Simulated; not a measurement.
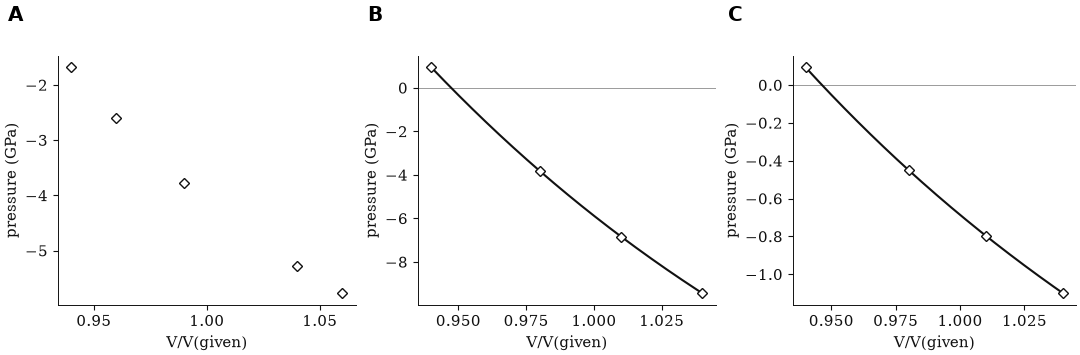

Each panel shows the pressure against V/V(given) for one of these solids: Li, P6_3/mmc (No. 194), 21.3 Å³/atom; Sn, I4/mmm (No. 139), 29.5 Å³/atom; Ti, P6_3/mmc (No. 194), 17.7 Å³/atom.

How it was computed, with an electronic-structure code: periodic Kohn-Sham DFT of a crystal at fixed atoms, scaled to the stated factor times the given cell; pressure positive in compression, energy less spherical unpolarised free atoms. Level: PBEsol.

**Match the panels to the solids.**

A is Sn (pressure from −5.774 GPa to −1.684 GPa); B is Ti (pressure from −9.4 GPa to 0.9 GPa); C is Li (pressure from −1.101 GPa to 0.093 GPa).

For Li, limits of the calculation: the atomic fractions, and in a volume scan the shape, are frozen while scaling, which makes layered, chain and framework solids too stiff.

For Sn, limits of the calculation: PAW files made with PBE; field gradient without spin-orbit coupling on heavy atoms; no gap: field gradients move with the k mesh; the volumes run don't bracket the minimum of the energy, so any equilibrium value is extrapolated; the atomic fractions, and in a volume scan the shape, are frozen while scaling, which makes layered, chain and framework solids too stiff.

For Ti, limits of the calculation: no gap: field gradients move with the k mesh; the atomic fractions, and in a volume scan the shape, are frozen while scaling, which makes layered, chain and framework solids too stiff.

Run times: 13 timed runs behind this took 2 to 15 s of wall time each (median 9.2 s), on one thread of Arm Neoverse V1 or Arm Neoverse V2. Launch command: `dft run input.yaml --threads 1 --pin off --max-ram 3072MiB --backend cpu --events-out ev --progress --plain --runs-dir out`. The hosts were shared, so the times are rough. The program was a development build.
